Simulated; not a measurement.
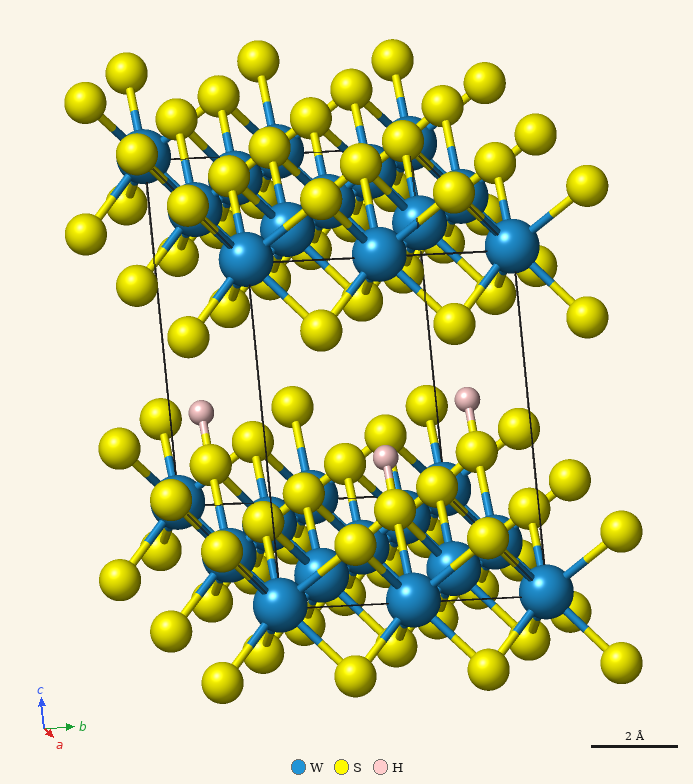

Drawn in the ball-and-stick manner and seen slightly off an axis. The wireframe shows the conventional unit cell. Some neighbours outside the box are added.

Cell constants: a = 11.04 Å, b = 6.38 Å, c = 8.33 Å, α = 90.00°, β = 116.22°, γ = 90.00°.

The composition is HW₄S₈.

### Which of the Bravais lattices applies?

Base-centred monoclinic.

### What does the coordination shell of H look like?

Each H has one S at about 1.4 Å.

### Give the coordination environment of W.

Each W has six S in a distorted trigonal prismatic arrangement at about 2.4 to 2.6 Å. Some metal-metal contacts may not be counted.

### Is the bonded network molecular, chain-like, layered or three-dimensional?

The contacts within bonding distance build HW4S8 layers parallel to (001).

Starting structure: a structure listed in the Materials Project, repeated into a supercell with a point defect put in. Later steps of the study changed the cell or its atoms. The atoms were relaxed in a fixed cell with DFT PBE, scalar-relativistic, plane waves, PAW.

Run time: a run of the PBE relaxation behind this (13 atoms in its input) needed 4.7 min (wall time) on 4 threads of Intel Xeon Platinum 8488C (Sapphire Rapids), with a peak memory of 1.6 GiB. The host was shared, and the program was a development build.
